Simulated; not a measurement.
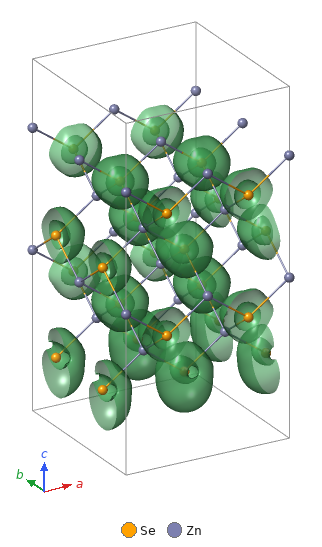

Figure 1: ZnSe (slab). Isosurface of the electron localisation function at 0.7 (green), seen at an oblique angle. Only the valence region is drawn (cores and ρ < 0.01 e/Å³ removed). Sticks mark near contacts.

Not relaxed (largest force 0.6 eV/Å).

These are results of DFT r2SCAN, scalar-relativistic, plane waves, PAW, not measurements.

Describe the localisation domains.

At this value the surface marks out four regions wrapped around Se (the valence shell of each), counted in one cell of 8 atoms. Counts are for one cell; the picture repeats the cell along the surface.

Values along some short contacts:
Zn–Se (2.45 Å): the ELF is about 0.60 at the midpoint.

Time and hardware: the r2SCAN single point behind this (8 atoms in its input) needed 82 s on 2 threads of Arm Neoverse V1, with a peak memory of 1.4 GiB. The host was shared with other jobs. The program was a development build.
